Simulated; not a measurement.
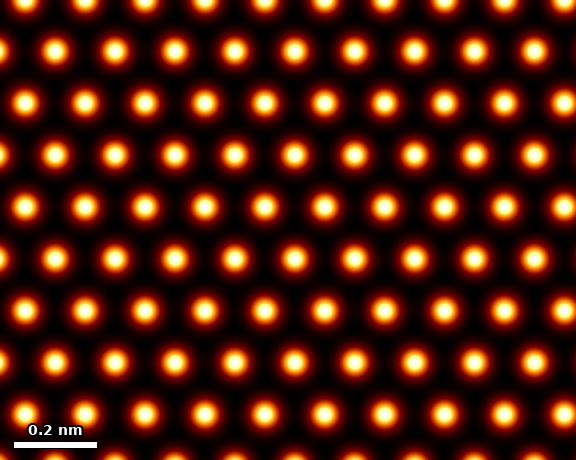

Map of the projected electrostatic potential of C. Computed as the sum of neutral-atom potentials (tabulated electron scattering factors, B = 0.3 Å²) projected along the beam and smoothed by 0.25 Å; brighter is more positive.

Question: Measure the repeat of the pattern.

Answer: The pattern repeats on a hexagonal net with a repeat of 1.5 Å.

Question: Which plane group does this projection have?

Answer: p6mm: sixfold points with mirror lines through them.

Question: How many columns does the smallest repeating cell hold, and how many levels of brightness?

Answer: 1 column in the primitive cell of 1.8 Å², all of one brightness.

The crystal is C (R-3m, No. 166) seen along [001]. Model: the geometry given to an electronic-structure calculation, possibly off equilibrium.

The run behind this (10 atoms in its input) needed 0.65 s of wall time on 2 threads of Arm Neoverse V2, with a peak memory of 0.29 GiB. The host was shared with other jobs. The program was a development build.
